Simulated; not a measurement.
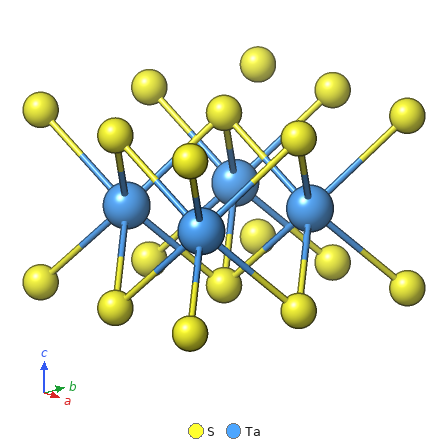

System: TaS₂ (a slab or sheet, periodic in two directions). The picture shows the slab (repeated in the plane, vacuum cut away).

Starting cell:
```yaml
crystal:
  lattice:
    - [3.31210, 0.00000, 0.00000]
    - [-1.65610, 2.86840, 0.00000]
    - [0.00000, 0.00000, 32.26620]
  atoms:
    - { symbol: S, position: [0.00000, 0.00000, 0.45142] }
    - { symbol: Ta, position: [0.66667, 0.33333, 0.50000] }
    - { symbol: S, position: [0.00000, 0.00000, 0.54852] }
```

Input of one of the runs behind the figure:
```
crystal:
  lattice:
    - [3.3783857599, 0.0, 0.0]
    - [-1.68919288, 2.9257678919, 0.0]
    - [0.0, 0.0, 32.2662356213]
  atoms:
    - { symbol: S, position: [0.0, 0.0, 0.4514209837] }
    - { symbol: Ta, position: [0.6666666667, 0.3333333333, 0.4999703084] }
    - { symbol: S, position: [0.0, 0.0, 0.5485199227] }
  periodic: [true, true, false]
basis:
  ecutwfc: 420
kpoints:
  mp_grid: { grid: [15, 15, 1] }
  band_path:
    path:
      - [0, 0, 0]
      - [0.5, 0, 0]
      - [0.3333333333333, 0.3333333333333, 0]
      - [0, 0, 0]
    npoints: 8
hamiltonian:
  xc: pbe
  dispersion: d3bj
scf:
  occupations: { method: gaussian, width: 0.1 }
output:
  forces: true
  stress: true
  eigenvalues: true
  write_density: true
  write_potential: true
  elf: true
  volumetric_format: npy
relax:
  adjacent_minimum: "off"
  f_tol: 0.01
  max_steps: 40
```

Command:
```bash
dft run input.yaml --threads 1 --pin off --max-ram 3072MiB --backend cpu --events-out ev --progress --plain --runs-dir out
```

Computed with an electronic-structure code: a free-standing sheet under strain in its plane, atoms relaxed at each strain, energy counts from the given unstrained cell, the sheet is isolated along c, plane waves with PAW datasets, Γ-centred k mesh. Level: PBE with D3(BJ), no spin polarisation.

- wave cutoff: 420 eV
- k mesh: 15×15×1
- occupations: Gaussian
- smearing width: 0.1 eV
- boundary: isolated
- strain kind: biaxial

What does the calculation give for the energy change against strain? The strain takes the values −4, −2, 0, 2, 4, 7 %.

The energy rises on both sides of the starting structure, which is therefore the lowest of these points. The energy change is 168 meV/cell at strain −4 % and 416 meV/cell at 7 %; the lowest computed point is at strain 0 % (0 meV/cell).

```
strain (%)  energy change (meV/cell)
        -4                       168
        -2                        41
         0                         0
         2                        38
         4                       144
         7                       416
```

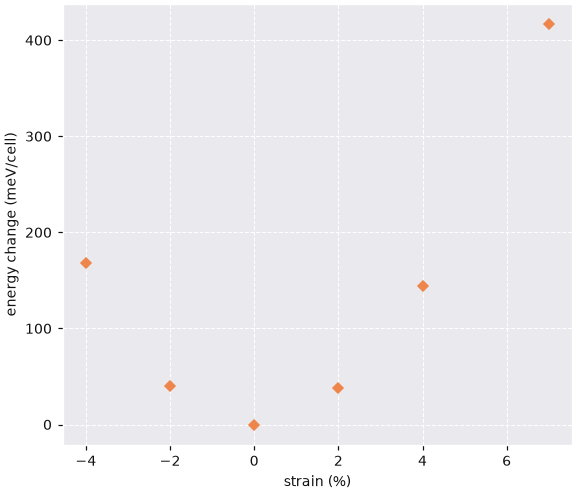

Note: no spin polarisation, a magnetic state may lie lower; structure snapped to symmetry; xc potential rough in thin density.

Wall-clock times with 3 atoms in the input: PBE+D3(BJ) relaxation (5 runs), 34 to 63 s each on one thread (processor not recorded); PBE+D3(BJ) cell relaxation, 46 s on one thread of Intel Xeon Platinum 8488C (Sapphire Rapids). The times give a sense of scale, and aren't a controlled comparison. Some hosts were shared with other jobs. The program was a development build.
